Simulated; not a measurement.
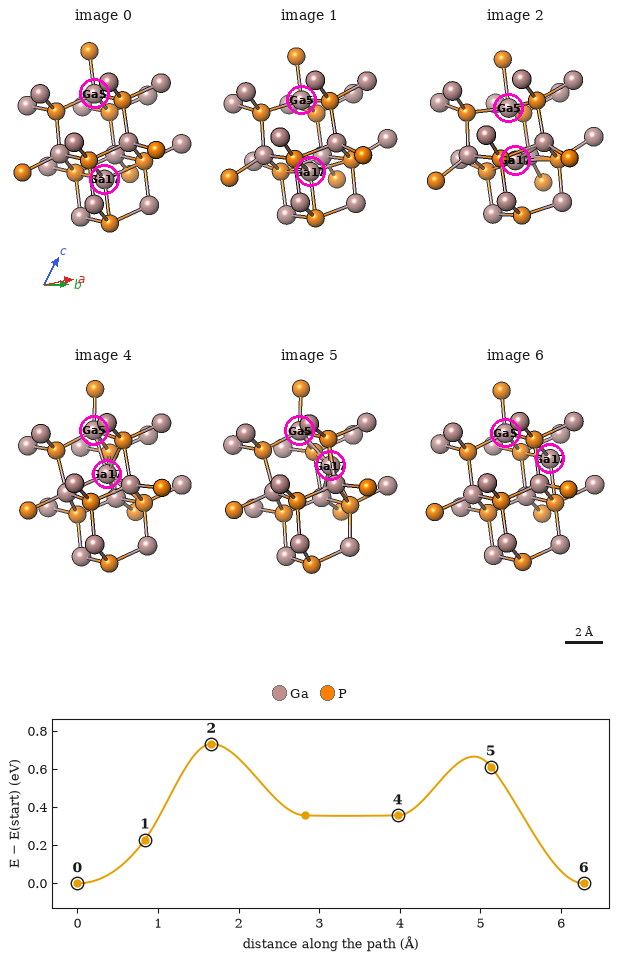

NEB run on a defect cell of composition Ga₉P₈ (17 atoms in the cell). Images are numbered from 0 (start) to 6 (end). The picture is a ball-and-stick view of the atoms within 4.9 Å of the middle of the path, seen from a free direction. The atoms that move most are ringed. Bonds to atoms that aren't drawn are left out.

Level of theory: DFT PBE, scalar-relativistic, plane waves, PAW. Set-up: plane-wave cutoff 420 eV; k-point mesh 2 × 2 × 2; Gaussian smearing 0.02 eV; 5 movable images; climbing image.

**What happens along the path, and what is the barrier?**

The path has more than one stage, and so few images may leave a stage unresolved. A Ga atom travels furthest, 3.89 Å from end to end, along +c, on a path that bends up to 1.08 Å away from the straight line. At the highest image its nearest neighbour (P) is 2.40 Å away, against 2.45 Å at the start, and the surrounding atoms stand up to 0.82 Å off the mean of their end positions. The two ends have the same energy, and the highest point, image 2, lies 0.73 eV above the start. The band converged in 22 iterations. The largest component of the band force went from 61 to 0.031 eV/Å. The climbing image converged on the top of the path. Its curvatures weren't checked.

Limits of the set-up: the k-point mesh may be coarse for a cell with partly filled bands; the periodic images lie only 7.8 Å apart, so the values are limited by the cell's size.

Cost: 6.6 min on 4 threads of Intel(R) Xeon(R) Platinum 8259CL CPU @ 2.50GHz (Skylake/Cascade Lake), on a shared host, peak memory 1.8 GiB.
